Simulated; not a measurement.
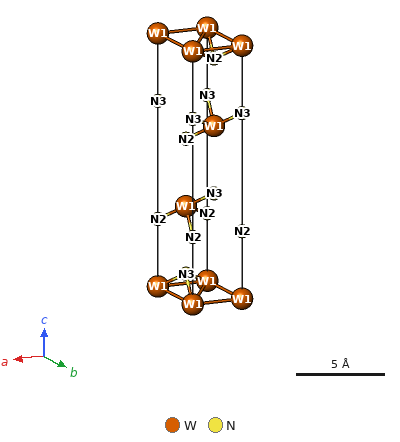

**Figure 1.** The structure as given in the input (ball-and-stick view of the cell 3 times as large as that of the calculation, set on its symmetry axes, seen at an oblique angle; atoms are numbered from 1 in the order of the input). Near neighbours in the crystal (not all of them lie inside the picture): W has 6 N at 2.01 Å and 6 W at 2.90 Å; N has 3 W at 2.01 Å.

## Mending a single-point calculation on WN₂

System: WN₂ (R-3m, 3 atoms in the cell, total charge +10).
Method of run 1: DFT, PBEsol, plane waves, PAW, no spin polarisation.

The structure derives from an entry of the Crystallography Open Database. Some settings of this run were made unusual or wrong on purpose. Text and figures count atoms from 1; the logs count them from 0 in places.

### Input, run 1
```yaml
crystal:
  lattice:
    - [1.4489924631, 0.8365761886, 5.5221775663]
    - [-1.4489924631, 0.8365761886, 5.5221775663]
    - [0.0, -1.6731523772, 5.5221775663]
  atoms:
    - { symbol: W, position: [0.0, 0.0, 0.0] }
    - { symbol: "N", position: [0.266605479, 0.266605479, 0.266605479] }
    - { symbol: "N", position: [0.733394521, 0.733394521, 0.733394521] }
basis:
  ecutwfc: 420
kpoints:
  mp_grid: { grid: [12, 12, 12] }
hamiltonian:
  xc: pbesol
scf:
  occupations: { method: gaussian, width: 0.03 }
  max_iter: 80
output:
  forces: true
  eigenvalues: true
  stress: true
total_charge: 10
```

Launched with:
```bash
dft run input.yaml --threads 1 --pin off --max-ram 2560MiB --backend cpu --events-out ev --progress --plain --runs-dir out
```

Hardware: 1 thread of Arm Neoverse V1, 24 GiB of memory available, shared host.

### Output, shortened to warnings, some set-up lines, iterations and results (run 1)
```
Basis set: ecut = 420 eV, 793 PW (Γ), FFT grids on a1−a3, a2−a3, a3, exchange–correlation on 40×40×80 points (8 copies of the dense FFT grid, shifted against one another)
Symmetry: 12 space group operations
k-points: 189 of 1728
Initial density: superposition of atomic densities (neutral atoms scaled as one to the charged cell's electrons: chi_scale 0, normalization atom), corrected by the library's trained network
[...]
SCF iter   1: F=—  HF=-11131.564928 eV  |F-HF|=—  |Δ(HF+E_count)|=         —  Δρ=7.03e-1  dr2=2.88e2  ethr=1.77e-3  ⟨swp⟩=15.8  Hψ=29849  notcnv=0
SCF iter   2: F=—  HF=-11020.948683 eV  |F-HF|=—  |Δ(HF+E_count)|=    1.11e2  Δρ=3.27e-1  dr2=1.75e1  ethr=1.77e-3  ⟨swp⟩=12.0  Hψ=15072  notcnv=0  defer=71
SCF iter   3: F=—  HF=-11021.579903 eV  |F-HF|=—  |Δ(HF+E_count)|=   6.31e-1  Δρ=1.05e-1  dr2=3.71e0  ethr=1.77e-3  ⟨swp⟩=10.1  Hψ=12167  notcnv=0  defer=33
SCF iter   4: F=—  HF=-11021.300229 eV  |F-HF|=—  |Δ(HF+E_count)|=   2.80e-1  Δρ=4.60e-2  dr2=9.92e-1  ethr=1.77e-3  ⟨swp⟩=6.9  Hψ=9027  notcnv=0  defer=23
SCF iter   5: F=—  HF=-11021.010833 eV  |F-HF|=—  |Δ(HF+E_count)|=   2.89e-1  Δρ=1.92e-2  dr2=1.56e-1  ethr=1.77e-3  ⟨swp⟩=7.6  Hψ=7656  notcnv=0  defer=22
SCF iter   6: F=—  HF=-11020.959414 eV  |F-HF|=—  |Δ(HF+E_count)|=   5.14e-2  Δρ=3.88e-3  dr2=5.29e-3  ethr=1.12e-3  ⟨swp⟩=6.3  Hψ=6276  notcnv=0  defer=22
SCF iter   7: F=—  HF=-11020.958518 eV  |F-HF|=—  |Δ(HF+E_count)|=   8.96e-4  Δρ=5.35e-4  dr2=7.92e-5  ethr=3.78e-5  ⟨swp⟩=6.2  Hψ=6339  notcnv=0  defer=29
SCF iter   8: F=—  HF=-11020.958505 eV  |F-HF|=—  |Δ(HF+E_count)|=   1.33e-5  Δρ=8.28e-5  dr2=1.70e-6  ethr=5.66e-7  ⟨swp⟩=3.6  Hψ=4225  notcnv=0  defer=22
SCF iter   9: F=-11020.958505 eV  HF=-11020.958505 eV  |F-HF|=1.99e-8  |Δ(HF+E_count)|=   2.56e-7  Δρ=1.38e-5  dr2=6.68e-8  ethr=7.14e-10  ⟨swp⟩=15.8  Hψ=26424  notcnv=0
SCF 1 converged in 9 iterations: F = -11020.958505 eV  dr2 = 6.68e-8
SCF converged after 9 iterations
Free energy (F): -11020.958505 eV
Harris-Foulkes:  -11020.958505 eV  (|F-HF|=1.99e-8)
Internal energy: -11020.957677 eV  (E = F + TS)
E sigma→0 (E₀):  -11020.958091 eV
Entropy (-TS):   -0.000828 eV (-0.276 meV/atom)
Fermi energy:    -10.148270 eV
--- Per-component energies (eV) ---
  E_band       = -538.198241
  E_kinetic    = 459.999614
  E_local      = -1848.232273  (includes V_loc(G=0)·N_el)
  E_nonlocal   = 43.381470
  E_hartree    = 586.862724
  E_xc         = -269.142334
  E_vxc        = -240.632010  (∫ρ·V_xc dr)
  E_paw        = -8646.810797  (= ΣΔE_a)
  E_vpaw       = -126.438058  (= ΣTr[D̂ρ^β])
  E_aug_tail   = -0.000042  (compensation charges beyond the density's cutoff)
  E_ewald      = -1347.294029
  E_core_change = 0.277990  (= ΣΔE_core)
  E_smearing   = -0.000828  (= −TS)
  E_closure    = 0.000000  (closes the sum)
  E_deformation_potential = 175.603371  (in the stress; not in F)
  Σ components = -11020.958505   (vs F -11020.958505, Δ=0.00e0)
--- Forces (eV/Å), atoms counted from 1 ---
  atom   1  W     -0.00000000     0.00000000    -0.00000000
  atom   2  N     -0.00000000     0.00000000   -68.81394975
  atom   3  N      0.00000000    -0.00000000    68.81394975
  max |Σ_I F_I| component: 1.42e-14 eV/Å
--- Stress (GPa, compression-positive) ---
      357.820335       0.000000      -0.000000
        0.000000     357.820335       0.000000
       -0.000000       0.000000    -388.383168
  P = ⅓ Tr σ = 109.0858 GPa (1090.858 kbar)
```

Diagnose this run and give a change of the input that cures it.

Answer. A setting was made wrong on purpose: a charge that the system can't hold (`total_charge`). The cell cannot bind or give up so many electrons; the background charge dominates. The program still converged, but the numbers can't be taken as results for the intended system.

A run of the same system that converges differs from this input as follows (lines with − go, lines with + come):
```diff
-  max_iter: 80
-total_charge: 10
```

### Output, shortened to warnings, some set-up lines, iterations and results (run 2)
```
Basis set: ecut = 420 eV, 793 PW (Γ), FFT grids on a1−a3, a2−a3, a3, exchange–correlation on 40×40×80 points (8 copies of the dense FFT grid, shifted against one another)
Symmetry: 12 space group operations
k-points: 189 of 1728
Initial density: superposition of atomic densities (neutral atoms: chi_scale 0, normalization atom), corrected by the library's trained network
[...]
SCF iter   1: F=—  HF=-11013.264139 eV  |F-HF|=—  |Δ(HF+E_count)|=         —  Δρ=1.68e-2  dr2=9.63e-2  ethr=1.77e-3  ⟨swp⟩=6.2  Hψ=17703  notcnv=0
SCF iter   2: F=—  HF=-11013.260456 eV  |F-HF|=—  |Δ(HF+E_count)|=   3.68e-3  Δρ=1.29e-2  dr2=9.79e-2  ethr=4.01e-4  ⟨swp⟩=2.5  Hψ=6704  notcnv=0
SCF iter   3: F=—  HF=-11013.243927 eV  |F-HF|=—  |Δ(HF+E_count)|=   1.65e-2  Δρ=4.55e-3  dr2=8.18e-3  ethr=4.01e-4  ⟨swp⟩=2.1  Hψ=4969  notcnv=0
SCF iter   4: F=—  HF=-11013.242907 eV  |F-HF|=—  |Δ(HF+E_count)|=   1.02e-3  Δρ=1.41e-3  dr2=3.79e-4  ethr=3.41e-5  ⟨swp⟩=2.2  Hψ=4598  notcnv=0
SCF iter   5: F=—  HF=-11013.243000 eV  |F-HF|=—  |Δ(HF+E_count)|=   9.33e-5  Δρ=2.63e-4  dr2=9.80e-6  ethr=1.58e-6  ⟨swp⟩=2.1  Hψ=4350  notcnv=0
SCF iter   6: F=—  HF=-11013.243036 eV  |F-HF|=—  |Δ(HF+E_count)|=   3.54e-5  Δρ=2.64e-5  dr2=1.02e-7  ethr=4.17e-10  ⟨swp⟩=7.6  Hψ=20094  notcnv=0
SCF iter   7: F=-11013.243036 eV  HF=-11013.243036 eV  |F-HF|=1.25e-8  |Δ(HF+E_count)|=   2.78e-7  Δρ=4.71e-6  dr2=2.78e-9  ethr=4.17e-10  ⟨swp⟩=5.9  Hψ=12885  notcnv=0
SCF 1 converged in 7 iterations: F = -11013.243036 eV  dr2 = 2.78e-9
SCF converged after 7 iterations
Free energy (F): -11013.243036 eV
Harris-Foulkes:  -11013.243036 eV  (|F-HF|=1.25e-8)
Internal energy: -11013.243036 eV  (E = F + TS)
E sigma→0 (E₀):  -11013.243036 eV
Fermi energy:    9.763327 eV
--- Per-component energies (eV) ---
  E_band       = -254.752316
  E_kinetic    = 710.252520
  E_local      = -2307.827499  (includes V_loc(G=0)·N_el)
  E_nonlocal   = 93.036337
  E_hartree    = 901.555782
  E_xc         = -383.547416
  E_vxc        = -389.463604  (∫ρ·V_xc dr)
  E_paw        = -8679.696807  (= ΣΔE_a)
  E_vpaw       = -163.861770  (= ΣTr[D̂ρ^β])
  E_aug_tail   = 0.000086  (compensation charges beyond the density's cutoff)
  E_ewald      = -1347.294029
  E_core_change = 0.277990  (= ΣΔE_core)
  E_smearing   = -0.000000  (= −TS)
  E_closure    = 0.000000  (closes the sum)
  Σ components = -11013.243036   (vs F -11013.243036, Δ=0.00e0)
--- Forces (eV/Å), atoms counted from 1 ---
  atom   1  W     -0.00000000     0.00000000     0.00000000
  atom   2  N     -0.00000000    -0.00000000     0.48889306
  atom   3  N      0.00000000     0.00000000    -0.48889306
  max |Σ_I F_I| component: 9.55e-31 eV/Å
--- Stress (GPa, compression-positive) ---
       14.999939       0.000000       0.000000
       -0.000000      14.999939       0.000000
        0.000000       0.000000      -4.446783
  P = ⅓ Tr σ = 8.5177 GPa (85.177 kbar)
```

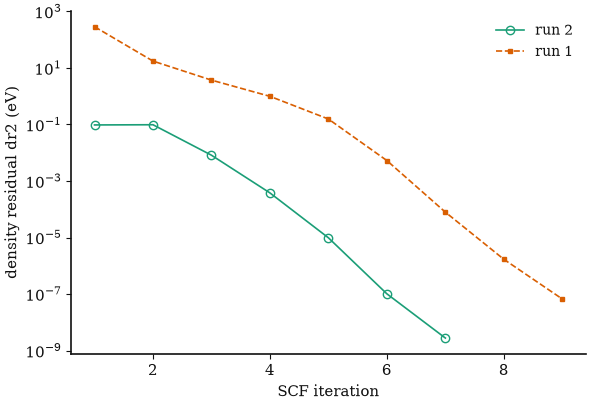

**Figure 2.** Convergence of the two runs: density residual dr2 against the SCF iteration. Run 2 takes 7 iterations in all, and run 1 takes 9.

### The two runs side by side

```tsv
quantity	run 1	run 2
outcome	converged	converged
free energy per atom (eV)	−3673.6528	−3671.0810
gap on the mesh (eV)	0.00	0.43
pressure (GPa)	109.09	8.52
largest force (eV/Å)	68.814	0.489
SCF iterations	9	7
irreducible k-points	189	189
plane waves at Γ	793	793
wall time (shared host)	13 s	8 s
```

The total energies belong to different systems, so their difference says nothing on which is more stable or more accurate. A gap of 0.43 eV opens on the mesh, where run 1 has none. The pressure goes from 109.09 to 8.52 GPa. The largest force goes from 68.814 to 0.489 eV/Å. A charged cell is computed with a uniform neutralising background, so its energy and pressure depend on the cell and aren't those of a real crystal. The SCF takes 7 iterations against 9. On the same kind of shared host run 2 took about 0.64 times as long.

Notes on run 2: Spin–orbit coupling is left out, which matters for W.
